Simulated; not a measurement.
**CdTe: single-point calculation**

The run: single-point calculation of CdTe (4 atoms in the cell). Method and program: DFT, PBE, plane waves, PAW, spin-polarised.

The structure derives from a Materials Project entry. Some settings of this run were made unusual or wrong on purpose. Figures and captions count atoms from 1; the log counts them from 0 in places.

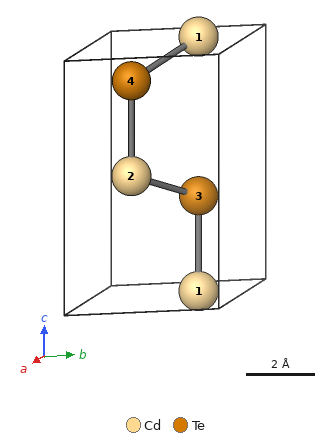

The input geometry (ball-and-stick view of the cell of the calculation, seen slightly off an axis; atoms are numbered from 1 in the order of the input).

### Input
```yaml
crystal:
  lattice:
    - [4.676731832, 0.0, 0.0]
    - [-2.338365916, 4.0501685732, 0.0]
    - [0.0, 0.0, 7.6654906527]
  atoms:
    - { symbol: Cd, position: [0.3333333333, 0.6666666667, 0.0002204787] }
    - { symbol: Cd, position: [0.6666666667, 0.3333333333, 0.5002204787] }
    - { symbol: Te, position: [0.3333333333, 0.6666666667, 0.3747795213] }
    - { symbol: Te, position: [0.6666666667, 0.3333333333, 0.8747795213] }
basis:
  ecutwfc: 420
kpoints:
  mp_grid: { grid: [6, 6, 4] }
hamiltonian:
  xc: pbe
scf:
  occupations: { method: gaussian, width: 0.05 }
  max_iter: 80
output:
  forces: true
  eigenvalues: true
  stress: true
magnetization:
  spin_polarized: true
  initial_magnetization: 1
```

Machine: 1 thread of Intel Xeon @ 2.50GHz (Skylake/Cascade Lake), 32 GiB of memory available, shared host.

Command:
```bash
dft run input.yaml --threads 1 --pin off --max-ram 2560MiB --backend cpu --events-out ev --progress --plain --runs-dir out
```

### Log
```
Engine: dft, x86_64-unknown-linux-gnu
Pseudopotentials: kind: paw
Pseudopotential: Cd, paw, valence charge 20, recommended cutoff 420 eV (normal), Cd.paw
Pseudopotential: Te, paw, valence charge 16, recommended cutoff 420 eV (normal), Te.paw
Functional definition: PBE
  parameter kappa = 0.804
  parameter beta = 0.06672455060314922
  exchange = pbe_x(kappa = kappa, mu = beta*pi^2/3)
  correlation = pbe_c(beta = beta)
Crystal: 4 atoms, lattice volume = 145.196 Å³
Basis set: ecut = 420 eV, 2815 PW (Γ), exchange–correlation on 64×64×108 points (8 copies of the dense FFT grid, shifted against one another)
Bands: 44, of which v1, the nominal top of the filled ones, is band 36 counted from 1 (35 counted from 0)
Symmetry: 12 space group operations
Space group: P63mc (ITA 186), of the structure as read, at distance tolerance 5.3e-5 Å
Magnetic group: BNS 186.203 (UNI 1433), of the structure as read, at distance tolerance 5.3e-5 Å
k-points: 21 of 144 (time reversal used)
Non-local potential: Cd, projectors of the file, l = 0: 3, l = 1: 2, l = 2: 2, l = 3: 1
Non-local potential: Te, projectors of the file, l = 0: 2, l = 1: 2, l = 2: 2, l = 3: 2
PAW form: soft (Blöchl's): semilocal exchange-correlation on the pseudo side does not see the compensation charge
PAW one-centre angular grid: Cd, 590 points (default); XC on 64 Gauss nodes
PAW one-centre angular grid: Te, 590 points (default); XC on 64 Gauss nodes
Initial density: superposition of atomic densities (chi_scale 0.1, normalization cell)
Starting moments: Σ|m| = 1 μB on 4 of 4 sites
Initial wavefunctions: pseudopotential atomic-orbital guess
Functional: x = pbe(κ = 0.804, μ = 0.2195149727645171), c = pbe(β = 0.06672455060314922)
iter 1 solved again at ethr=1.59e-3 eV; its pass at ethr=3.10e-3 eV (dr2=1.14e0 eV) is discarded
SCF iter   1: F=—  HF=-30469.705774 eV  |F-HF|=—  |Δ(HF+E_count)|=         —  Δρ=1.77e-2 (↑1.77e-2 ↓1.04e-2)  dr2=1.15e0  dr2_m=1.45e-1  M=1.000 μB ∫|m|=1.000 μB  β_m=1.00  ethr=1.59e-3  ⟨swp⟩=1.2  Hψ=9520  notcnv=0
preconditioner: auto → none  [metal: Δε(μ)=0.040 eV  Ē_g=10.469 eV  σ=0.050 eV  W_gap=0.42  n_scr=34 (ndim 8)  ℏωp=18.5 eV  f_vac=0.177  D(μ)=5.81/eV (n_scr^D=42)  sad-step TF]
SCF iter   2: F=—  HF=-30470.877504 eV  |F-HF|=—  |Δ(HF+E_count)|=         —  Δρ=1.05e-2 (↑9.69e-3 ↓1.05e-2)  dr2=9.88e-1  dr2_m=2.81e-2  M=0.000 μB ∫|m|=0.046 μB  β_m=0.30  ethr=1.59e-3  ⟨swp⟩=2.0  Hψ=2124  notcnv=0
Mixer restart at iter 2: flushing history
preconditioner: auto → Resta (q_TF=auto, 2.427 Å⁻¹)  ε∞=3.9  [insulator: Δε(μ)=0.733 eV  Ē_g=10.811 eV  σ=0.050 eV  W_gap=1.00  n_scr=34 (ndim 8)  ℏωp=18.5 eV  f_vac=0.179  D(μ)=0.00/eV (n_scr^D=0)  ε∞_Penn≈3.9]
spin=Collinear: Resta preconditioning applied to the charge; magnetization (m = ρ↑ − ρ↓) channel mixes plain (no charge-response kernel on spin).
SCF iter   3: F=—  HF=-30470.740689 eV  |F-HF|=—  |Δ(HF+E_count)|=   1.37e-1  Δρ=7.59e-3 (↑6.79e-3 ↓7.59e-3)  dr2=4.45e-1  dr2_m=1.39e-2  M=0.000 μB ∫|m|=0.035 μB  β_m=0.30  ethr=1.37e-3  ⟨swp⟩=2.0  Hψ=2359  notcnv=0  defer=88
SCF iter   4: F=—  HF=-30470.638383 eV  |F-HF|=—  |Δ(HF+E_count)|=   1.02e-1  Δρ=3.70e-3 (↑3.25e-3 ↓3.70e-3)  dr2=2.57e-2  dr2_m=6.87e-3  M=0.000 μB ∫|m|=0.026 μB  β_m=0.30  ethr=6.18e-4  ⟨swp⟩=3.1  Hψ=2851  notcnv=0  defer=109
SCF iter   5: F=—  HF=-30470.647840 eV  |F-HF|=—  |Δ(HF+E_count)|=   9.46e-3  Δρ=1.93e-3 (↑1.93e-3 ↓1.57e-3)  dr2=2.58e-3  dr2_m=3.37e-3  M=0.000 μB ∫|m|=0.021 μB  β_m=0.30  ethr=3.57e-5  ⟨swp⟩=2.0  Hψ=3427  notcnv=0  defer=112
SCF iter   6: F=—  HF=-30470.653102 eV  |F-HF|=—  |Δ(HF+E_count)|=   5.26e-3  Δρ=1.37e-3 (↑1.37e-3 ↓1.08e-3)  dr2=1.20e-3  dr2_m=1.68e-3  M=0.000 μB ∫|m|=0.016 μB  β_m=0.30  ethr=3.58e-6  ⟨swp⟩=1.1  Hψ=1741  notcnv=0  defer=112
SCF iter   7: F=—  HF=-30470.656095 eV  |F-HF|=—  |Δ(HF+E_count)|=   2.99e-3  Δρ=8.23e-4 (↑7.73e-4 ↓8.23e-4)  dr2=1.17e-4  dr2_m=8.33e-4  M=0.000 μB ∫|m|=0.013 μB  β_m=0.30  ethr=1.67e-6  ⟨swp⟩=2.0  Hψ=2487  notcnv=0  defer=112
SCF iter   8: F=—  HF=-30470.657256 eV  |F-HF|=—  |Δ(HF+E_count)|=   1.16e-3  Δρ=5.86e-4 (↑5.42e-4 ↓5.86e-4)  dr2=4.59e-5  dr2_m=4.17e-4  M=0.000 μB ∫|m|=0.010 μB  β_m=0.30  ethr=1.62e-7  ⟨swp⟩=2.1  Hψ=2712  notcnv=0  defer=112
Mixer restart at iter 8: flushing history
spin-set hold released at iteration 8 (site moments contracting): the magnetisation degrees of freedom join the quasi-Newton model from the next iteration; the mixer history was flushed
SCF iter   9: F=—  HF=-30470.657826 eV  |F-HF|=—  |Δ(HF+E_count)|=   5.70e-4  Δρ=4.18e-4 (↑3.83e-4 ↓4.18e-4)  dr2=3.11e-5  dr2_m=2.10e-4  M=0.000 μB ∫|m|=0.008 μB  β_m=0.65  ethr=6.37e-8  ⟨swp⟩=2.0  Hψ=2469  notcnv=0  defer=112
SCF iter  10: F=—  HF=-30470.658403 eV  |F-HF|=—  |Δ(HF+E_count)|=   5.77e-4  Δρ=2.60e-5 (↑2.60e-5 ↓2.60e-5)  dr2=4.24e-6  dr2_m=5.06e-7  M=0.000 μB ∫|m|=0.001 μB  β_m=0.82  ethr=4.32e-8  ⟨swp⟩=2.7  Hψ=3013  notcnv=0  defer=112
SCF iter  11: F=—  HF=-30470.658425 eV  |F-HF|=—  |Δ(HF+E_count)|=   2.19e-5  Δρ=1.09e-5 (↑1.09e-5 ↓1.04e-5)  dr2=1.26e-6  dr2_m=4.24e-8  M=0.000 μB ∫|m|=0.000 μB  β_m=0.91  ethr=5.89e-9  ⟨swp⟩=2.0  Hψ=2492  notcnv=0  defer=112
SCF iter  12: F=—  HF=-30470.658430 eV  |F-HF|=—  |Δ(HF+E_count)|=   4.46e-6  Δρ=2.66e-6 (↑2.38e-6 ↓2.66e-6)  dr2=3.37e-8  dr2_m=5.25e-9  M=0.000 μB ∫|m|=0.000 μB  β_m=0.96  ethr=1.39e-10  ⟨swp⟩=9.5  Hψ=8897  notcnv=0
SCF iter  13: F=—  HF=-30470.658430 eV  |F-HF|=—  |Δ(HF+E_count)|=   1.20e-7  Δρ=1.20e-6 (↑1.20e-6 ↓9.67e-7)  dr2=4.12e-9  dr2_m=6.19e-10  M=0.000 μB ∫|m|=0.000 μB  β_m=0.89  ethr=4.68e-11  ⟨swp⟩=5.0  Hψ=6116  notcnv=0
SCF iter  14: F=—  HF=-30470.658430 eV  |F-HF|=—  |Δ(HF+E_count)|=   2.34e-9  Δρ=4.18e-7 (↑2.75e-7 ↓4.18e-7)  dr2=3.58e-10  dr2_m=8.88e-11  M=0.000 μB ∫|m|=0.000 μB  β_m=0.94  ethr=5.72e-12  ⟨swp⟩=3.1  Hψ=4357  notcnv=0
SCF iter  15: F=-30470.658430 eV  HF=-30470.658430 eV  |F-HF|=7.28e-12  |Δ(HF+E_count)|=  6.40e-10  Δρ=1.20e-7 (↑1.20e-7 ↓9.00e-8)  dr2=5.59e-11  dr2_m=1.00e-12  M=0.000 μB ∫|m|=0.000 μB  ethr=1.00e-12  ⟨swp⟩=2.3  Hψ=3562  notcnv=0
SCF 1 converged in 15 iterations: F = -30470.658430 eV  dr2 = 5.59e-11
  greatest PAW one-centre occupation: 1.000 electrons in one spin orbital (limit 2), on the Cd atom at site 1 (counted from 0), in its partial waves of l = 0
```

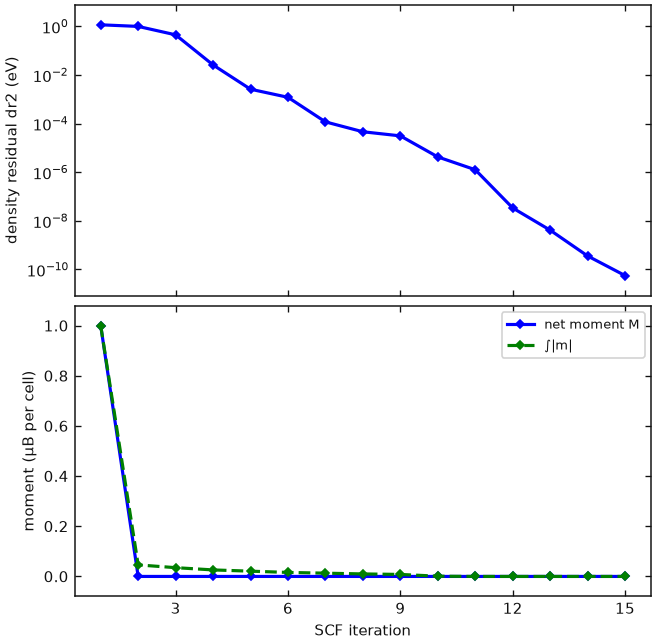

Convergence of the self-consistent field: density residual dr2 and magnetic moment against the SCF iteration. The residual falls at every step. The net moment goes from 1.0 to 0.0 μB per cell, and ∫|m| falls to zero.

```
WARN: the starting moments were not kept: the SCF closed with an absolute magnetisation of 2.9e-6 μB, where they sum to 1 μB in size (4 sites). That is at most 0.1 of that sum. Measured as dr2_m measures the in/out step, that magnetisation stands 2.9e-13 eV from none, at or under the dr2_threshold of 1.0e-7 eV: it is no larger than a step whose dr2_m would equal this threshold. The system may hold no moment; this SCF shows only that its start led to no more than that. To try another start: raise the starting moments (crystal.atoms[].spin, magnetization.per_species, magnetization.initial_magnetization, or on a non-collinear deck that types none of these the spinor_matrix: blocks that start its atoms; where the total moment is fixed, keep their sum and leave initial_magnetization as it is; typed ones take the place of any that the run laid by itself, positive ones on a crystal's lanthanoids without a Hubbard term where scf.initial_density.shell_occupations: [] is typed) or, if the notice of its spin-set hold's release reads "site moments contracting" or "site moments show no strong build", lengthen the hold (scf.mixing.spin_hold: { on: { confirm: 4 } }). Each may lead to a state that holds a moment. A second SCF, from the converged charge density, with the starting moments and any scf.initial_density.shell_occupations laid on it anew, would have followed, and was not run: the deck does not ask for one (magnetization.retry_lost_moments is false, the default). To let it run, set magnetization.retry_lost_moments: true and run the deck again, where that key's refused combinations let it; where memory then withholds it, that run's warning says so.
SCF converged after 15 iterations
Magnetization: 0.0000 μB (36.0000 up, 36.0000 down)
Absolute magnetization: 0.0000 μB (∫|ρ↑−ρ↓|, with the PAW one-centre terms)
Spin contamination: 0.0000 ħ² per cell (⟨S²⟩ above its minimum at these occupations)
Per-site moments (μB) at R_I (Å): [(1.7504369693964554e-7, 1.1823157424835982), (1.7504369680389065e-7, 1.1823157424835982), (-2.662439096668582e-7, 1.1823157424835982), (-2.662439097387093e-7, 1.1823157424835982)]
Free energy (F): -30470.658430 eV
Harris-Foulkes:  -30470.658430 eV  (|F-HF|=7.28e-12)
Internal energy: -30470.658430 eV  (E = F + TS)
E sigma→0 (E₀):  -30470.658430 eV
Fermi energy:    6.905376 eV
--- Per-component energies (eV) ---
  E_band       = -1631.490229
  E_kinetic    = 1369.105188
  E_local      = -11140.263022  (includes V_loc(G=0)·N_el)
  E_nonlocal   = -553.427063
  E_hartree    = 5592.470366
  E_xc         = -600.887760
  E_vxc        = -649.933875  (∫ρ·V_xc dr)
  E_paw        = -17492.153912  (= ΣΔE_a)
  E_vpaw       = -1841.911198  (= ΣTr[D̂ρ^β])
  E_aug_tail   = -0.000325  (compensation charges beyond the density's cutoff)
  E_ewald      = -7645.501902
  E_smearing   = -0.000000  (= −TS)
  E_closure    = 0.000000  (closes the sum)
  Σ components = -30470.658430   (vs F -30470.658430, Δ=0.00e0)
--- Forces (eV/Å), atoms counted from 1 ---
  atom   1  Cd     0.00000000    -0.00000000    -0.00021115
  atom   2  Cd    -0.00000000     0.00000000    -0.00021115
  atom   3  Te     0.00000000     0.00000000     0.00020995
  atom   4  Te    -0.00000000    -0.00000000     0.00020995
  max |Σ_I F_I| component: 2.40e-6 eV/Å
--- Stress (GPa, compression-positive) ---
       -0.022850      -0.000000      -0.000000
        0.000000      -0.022850       0.000000
       -0.000000       0.000000      -0.025007
  P = ⅓ Tr σ = -0.0236 GPa (-0.236 kbar)
--- Band table (eV; the first three rows and the last of 42) ---
  k-point 0 ↑: bands = ["-95.3979", "-95.3979", "-56.4603", "-56.4603", "-56.4603", "-56.4603", "-56.4603", "-56.4602", "-29.3004", "-29.3003", "-29.2983", "-29.2983", "-29.2982", "-29.2982", "-29.2927", "-29.2927", "-29.2925", "-29.2925", "-4.2459", "-3.9049", "-1.4965", "-1.4917", "-1.4917", "-1.4526", "-1.4526", "-1.2967", "-1.2967", "-1.2700", "-1.2700", "-0.9792", "2.5135", "5.8928", "5.8928", "6.5367", "6.5977", "6.5977", "7.2103", "8.1944", "11.1816", "11.1816", "11.3949", "12.2924", "12.2924", "13.8725"]
  k-point 1 ↑: bands = ["-95.3979", "-95.3979", "-56.4603", "-56.4603", "-56.4603", "-56.4603", "-56.4603", "-56.4602", "-29.3004", "-29.3003", "-29.2983", "-29.2983", "-29.2982", "-29.2982", "-29.2927", "-29.2927", "-29.2926", "-29.2926", "-4.1944", "-3.9522", "-1.4870", "-1.4870", "-1.4594", "-1.4594", "-1.4575", "-1.2920", "-1.2920", "-1.2730", "-1.2730", "-1.1099", "2.9474", "5.3691", "5.9854", "5.9854", "6.4818", "6.4818", "8.1749", "8.3088", "11.1676", "11.2914", "11.2914", "12.0487", "12.0487", "13.1444"]
  k-point 2 ↑: bands = ["-95.3979", "-95.3979", "-56.4603", "-56.4603", "-56.4603", "-56.4603", "-56.4602", "-56.4602", "-29.3004", "-29.3004", "-29.2982", "-29.2982", "-29.2982", "-29.2982", "-29.2926", "-29.2926", "-29.2926", "-29.2926", "-4.0712", "-4.0712", "-1.4742", "-1.4742", "-1.4742", "-1.4742", "-1.3255", "-1.3255", "-1.2817", "-1.2817", "-1.2817", "-1.2817", "4.0125", "4.0125", "6.2222", "6.2222", "6.2222", "6.2222", "8.5272", "8.5272", "11.6116", "11.6116", "11.6116", "11.6116", "11.7527", "11.7527"]
  k-point 20 ↓: bands = ["-95.3979", "-95.3979", "-56.4603", "-56.4603", "-56.4603", "-56.4603", "-56.4602", "-56.4602", "-29.3002", "-29.3002", "-29.2983", "-29.2983", "-29.2982", "-29.2982", "-29.2925", "-29.2925", "-29.2925", "-29.2925", "-3.8225", "-3.8225", "-1.4107", "-1.4107", "-1.4071", "-1.4071", "-1.2961", "-1.2961", "-1.2934", "-1.2934", "-0.8530", "-0.8530", "2.6266", "2.6266", "4.3870", "4.3870", "5.5612", "5.5612", "9.4443", "9.4443", "11.6751", "11.6751", "12.0889", "12.0889", "13.8237", "13.8237"]
```

### What the run reported

- outcome: converged
- space group (tolerance 0.01 Å): P6₃mc (186)
- electrons treated: 72
- free energy: −30470.6584 eV
- Fermi energy: 6.905 eV
- gap on the k-point mesh: 0.61 eV
- net moment of the cell: 0.00 μB
- integrated absolute moment: 0.00 μB
- pressure: −0.02 GPa
- largest force (length of the vector): under 0.001 eV/Å
- wall time: 35 s
- peak memory: 0.53 GiB

This input holds a deliberate fault: a spin that needn't suit the system (`magnetization`). It hardly changed the energy here: the run converged to that of the sound run within 1 meV per atom. Warnings of the run: starting moments were lost or changed.
